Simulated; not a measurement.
Here is a crystal structure:

```
Ti O
1.0
     3.38870    0.00000    0.00000
     0.00000    3.38870    0.00000
     0.00000    0.00000    5.33883
Ti O
2 4
Direct
  0.00000 0.00000 0.00000
  0.50000 0.50000 0.50000
  0.00000 0.50000 0.34307
  0.00000 0.50000 0.84307
  0.50000 0.00000 0.65693
  0.50000 0.00000 0.15693
```

### Work out the structure from the coordinates.

Formula: TiO₂. Space group P4_2/nmc (No. 137), lattice primitive tetragonal. With Z = 2, the cell contains 2 Ti, 4 O. Coordination numbers (contacts within bonding distance): Ti 4 and O 2. Some metal-metal contacts may not be counted.

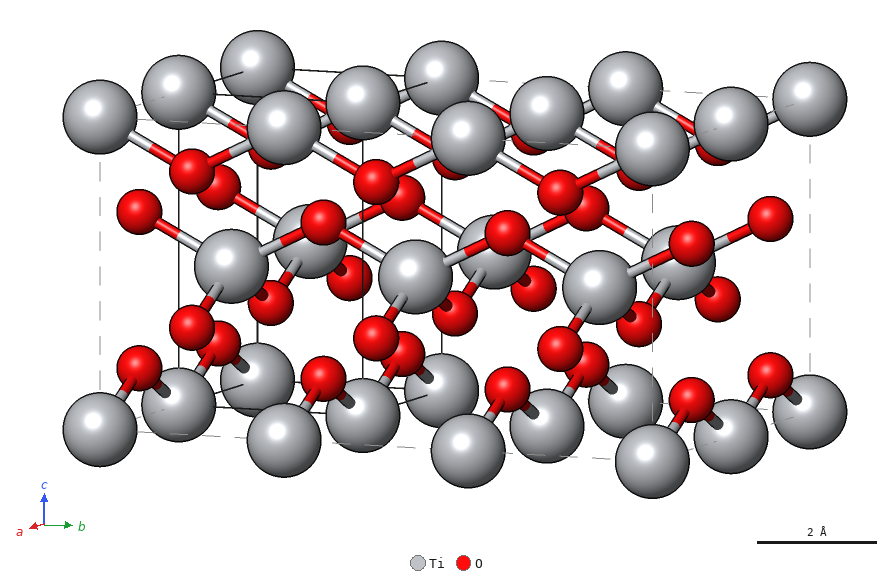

This ball-and-stick model is shown slightly off an axis. The solid box is one conventional unit cell, and 2×3×1 cells are shown.

The structure was taken from a structure listed in the Materials Project, with elements exchanged, so it need not be a known form of the compound. This is the structure after a relaxation with the program, DFT PBE, scalar-relativistic, plane waves, PAW.

Cost: the PBE cell relaxation behind this (6 atoms in its input) took 19 s of wall time on 2 threads of Intel Xeon Platinum 8488C (Sapphire Rapids), with a peak memory of 0.45 GiB. The host was shared with other jobs. The program was a development build.
